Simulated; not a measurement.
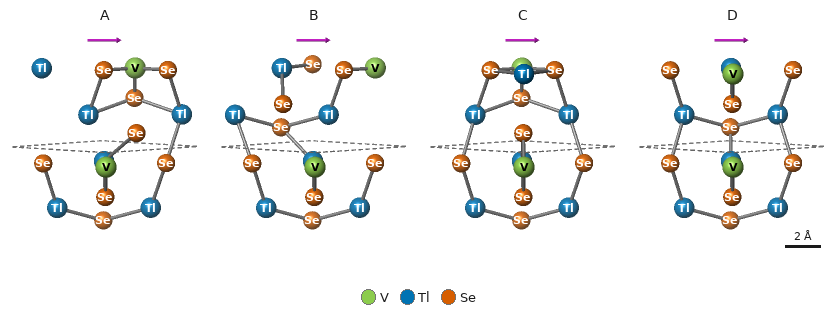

A scan of a crystal of Tl₃VSe₄ (I-43m): the crystal above a cut along the (0 1 1) plane of the conventional cell (between a plane of Se/Tl/V below and one of Se above, 1.87 Å apart) is slid rigidly by fractions of an in-plane lattice vector 10.91 Å long (a generalised stacking fault). One cut stands in each cell, which starts 10.9 Å high; nothing is relaxed, and the dashed outline marks the cut, the arrow on top the direction of slip. Style: ball-and-stick. Shown: the layers on both sides of the cut, from the side, nearly along the cut plane.

These are results of DFT PBE+D3(BJ), scalar-relativistic, plane waves, PAW, not measurements. Set-up: plane-wave cutoff 420 eV; k-point mesh 4 × 4 × 3; occupations gaussian; smearing width 0.05 eV; no spin polarisation. Energies (free energies at the smearing named) are counted from the relaxed crystal.

Order these geometries by energy, lowest first.

Answer. Lowest first: C (the slip 0.00, 0 mJ/m²), A (the slip 0.167, 1080 mJ/m²), B (the slip 0.333, 1594 mJ/m²), D (the slip 0.50, 1887 mJ/m²). Over the whole scan: the curve starts and ends at zero, since a full lattice vector restores the crystal. Its highest computed point is 1887 mJ/m² at slip 0.50. The points are too sparse to place its extrema closely. Relaxation across the fault would lower the values. The band gap on the mesh, 1.53 eV in the reference, closes at 0.333.

Time and hardware: 4 of the runs behind this (PBE+D3(BJ) single point; inputs of 16 atoms) took 40 s to 2.3 min of wall time each, on 2 threads of Arm Neoverse V2. Launch command: `dft run input.yaml --threads 2 --pin off --max-ram 5120MiB --backend cpu --events-out ev --progress --plain --runs-dir out`. The hosts were shared, so the times are rough. The program was a development build.
